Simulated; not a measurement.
# LaAl₂Ge₂: what the fields show

Input

```
crystal:
  lattice:
    - [4.3224172299, 0.0, 0.0]
    - [-2.1612086149, 3.7433231268, 0.0]
    - [0.0, 0.0, 7.0414872432]
  atoms:
    - { symbol: La, position: [0.0, 0.0, 0.0] }
    - { symbol: Al, position: [0.3333333333, 0.6666666667, 0.6382024209] }
    - { symbol: Al, position: [0.6666666667, 0.3333333333, 0.3617975791] }
    - { symbol: Ge, position: [0.3333333333, 0.6666666667, 0.2700736064] }
    - { symbol: Ge, position: [0.6666666667, 0.3333333333, 0.7299263936] }
basis:
  ecutwfc: 500
  ecutrho_ratio: 4
kpoints:
  mp_grid: { grid: [8, 8, 4] }
hamiltonian:
  xc: r2scan
scf:
  occupations: { method: gaussian, width: 0.05 }
output:
  forces: true
  stress: true
  eigenvalues: true
  populations: true
  hubbard: { sites: [{ species: La, l: f }] }
  write_density: true
  write_potential: true
  elf: true
  volumetric_format: npy
```

Launched as:

```sh
dft run input.yaml --threads 4 --pin off --max-ram 8192MiB --backend cpu --events-out ev --progress --plain --runs-dir out
```

Below, planes, directions and counts refer to the conventional cell (a = 4.32 Å, b = 4.32 Å, c = 7.04 Å, α = 90.00°, β = 90.00°, γ = 120.00°).

Space group P-3m1; started from the LaAl2Ge2 prototype; computed without spin polarisation.

Computed with DFT r2SCAN, scalar-relativistic, plane waves, PAW.

The density is the valence pseudo-density of a PAW calculation; it isn't the true density close to the nuclei.

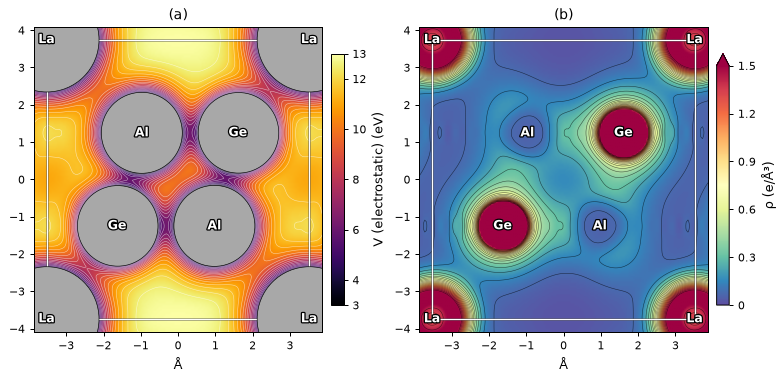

Figure 1. (a) electrostatic potential (local pseudopotential plus Hartree) felt by an electron; (b) valence charge density (pseudo) on the (110) plane of the conventional cell. Grey discs cover the atomic cores in the potential map.

### What do the fields say about this system?

Atoms in the plane: La, Al and Ge. Al–Ge (2.58 Å): ρ is about 0.35 e/Å³ halfway. La–Ge (3.14 Å): the density is about 0.18 e/Å³ at the midpoint. Between the atoms the lowest density in this plane is 0.02 e/Å³. Outside the cores the potential energy rises away from the atoms and is highest about 2.7 Å from the nearest atoms; its zero is arbitrary.

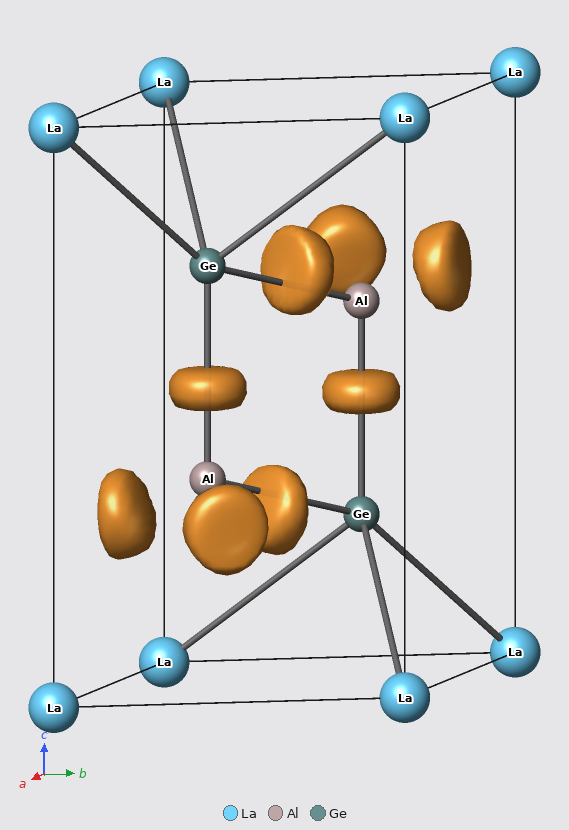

Figure 2. Isosurface of the ELF at 0.75 (orange), seen slightly off an axis. Only the valence region is drawn (cores and ρ < 0.01 e/Å³ removed). Sticks mark near contacts.

### Where are the electrons localised?

At this value the surface marks out eight regions between bonded Al–Ge atoms, counted in one cell of 5 atoms. Any copies at cell faces, edges or corners count once.


Al–Ge (2.58 Å): the ELF peaks at about 0.85 between the atoms. La–Ge (3.14 Å): the ELF peaks at about 0.55 in the valence shell of Ge, 1.2 Å from its nucleus, and drops to about 0.15 between the two atoms; no shared electron pair shows on this line.

### Does the calculation give a band gap?

It has no gap at the Fermi level in this calculation.

Timing: a run of the r2SCAN single point behind this (5 atoms in its input) needed 27 s on 4 threads of Intel Xeon at 2.5 GHz (Skylake/Cascade Lake), with a peak memory of 0.75 GiB. The host was shared with other jobs. The program was a development build.
